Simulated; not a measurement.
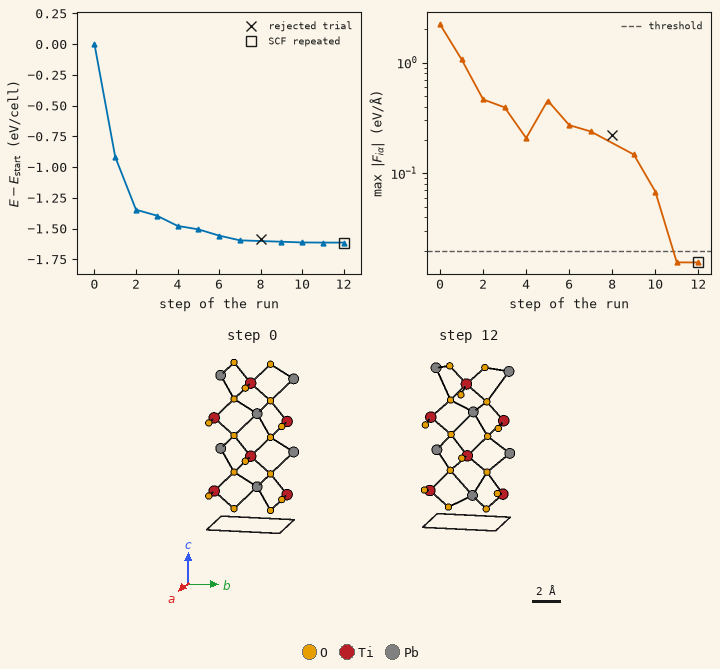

First and last geometry of a relaxation of a slab of composition Ti2Pb2O7 (cut from the P4mm phase), with the history of the run. Style: ball-and-stick. Shown: the cell of the calculation, outlined in the plane, without the vacuum, slightly off an axis.

The slab is the (1 1 0) face of TiPbO3.

All numbers below come from DFT PBE, scalar-relativistic, plane waves, PAW.

Input file:
```yaml
crystal:
  lattice:
    - [4.7789541706, 0.0, 0.0]
    - [0.0, 5.4296814679, 0.0]
    - [0.0, 0.0, 25.8593629357]
  atoms:
    - { symbol: O, position: [0.372500462, 0.75, 0.2900303468] }
    - { symbol: O, position: [0.372500462, 0.25, 0.2900303468] }
    - { symbol: Ti, position: [0.4836022059, 0.0, 0.3425227601] }
    - { symbol: Pb, position: [0.0424875525, 0.5, 0.3425227601] }
    - { symbol: O, position: [0.8477093175, 0.0, 0.3425227601] }
    - { symbol: O, position: [0.372500462, 0.25, 0.3950151734] }
    - { symbol: O, position: [0.372500462, 0.75, 0.3950151734] }
    - { symbol: Ti, position: [0.4836022059, 0.5, 0.4475075867] }
    - { symbol: Pb, position: [0.0424875525, 0.0, 0.4475075867] }
    - { symbol: O, position: [0.8477093175, 0.5, 0.4475075867] }
    - { symbol: O, position: [0.372500462, 0.75, 0.5] }
    - { symbol: O, position: [0.372500462, 0.25, 0.5] }
    - { symbol: Ti, position: [0.4836022059, 0.0, 0.5524924133] }
    - { symbol: Pb, position: [0.0424875525, 0.5, 0.5524924133] }
    - { symbol: O, position: [0.8477093175, 0.0, 0.5524924133] }
    - { symbol: O, position: [0.372500462, 0.25, 0.6049848266] }
    - { symbol: O, position: [0.372500462, 0.75, 0.6049848266] }
    - { symbol: Ti, position: [0.4836022059, 0.5, 0.6574772399] }
    - { symbol: Pb, position: [0.0424875525, 0.0, 0.6574772399] }
    - { symbol: O, position: [0.8477093175, 0.5, 0.6574772399] }
    - { symbol: O, position: [0.372500462, 0.75, 0.7099696532] }
    - { symbol: O, position: [0.372500462, 0.25, 0.7099696532] }
basis:
  ecutwfc: 420
kpoints:
  mp_grid: { grid: [6, 5, 1] }
hamiltonian:
  xc: pbe
scf:
  occupations: { method: gaussian, width: 0.05 }
output:
  forces: true
  eigenvalues: true
  write_density: true
  write_potential: true
  elf: true
  volumetric_format: npy
relax:
  adjacent_minimum: "off"
  f_tol: 0.02
  max_steps: 60
efield:
  axis: 3
  dipole_correction: true
  ramp_width: 0.04
```

Launched with:
```bash
dft run input.yaml --threads 4 --pin off --max-ram 9216MiB --backend cpu --events-out ev --progress --plain --runs-dir out
```

**What do the curves and the structures tell?**

It converged. Over 10 accepted moves (12 points after the start) the energy falls by 1.614 eV per cell of the calculation. The largest force component goes from 2.2 to 0.016 eV/Å. The line search rejected the trial step at point 8 of the run, counted from 0. 1 step only repeated the SCF at the same geometry. The largest moves relative to the structure's centre, 0.63 Å, are those of Pb4 and Pb19. Pb19 goes at 19° to the normal (+c side). Largest moves by element: Pb 0.63 Å, O 0.49 Å, Ti 0.20 Å. The lattice vectors keep their values. Among the contacts that change: O5–Pb9 2.870 → 2.257 Å, O16–Pb19 2.484 → 2.767 Å, O1–Pb4 2.484 → 2.268 Å, O1–Ti3 1.992 → 1.815 Å. Bond angles that change, for instance: Pb9–O11–Pb14 101.2° → 115.0°, Ti3–O1–Pb4 99.7° → 113.2°, O1–Pb4–O2 66.2° → 76.7°. The run took 8.3 min on 4 threads of Arm Neoverse V2 (shared host), peak memory 2.2 GiB.

```csv
step,"E − E(0), meV/atom","largest force component, eV/Å",note
0,0.00,2.2141,
1,-41.69,1.0684,
2,-61.19,0.4649,
3,-63.36,0.3938,
4,-67.17,0.2081,
5,-68.44,0.4542,
6,-70.76,0.2725,
7,-72.51,0.2386,
8,-71.92,0.2239,rejected
9,-73.03,0.1478,
10,-73.29,0.0684,
11,-73.34,0.0157,
12,-73.34,0.0157,"same geometry, SCF repeated"
```
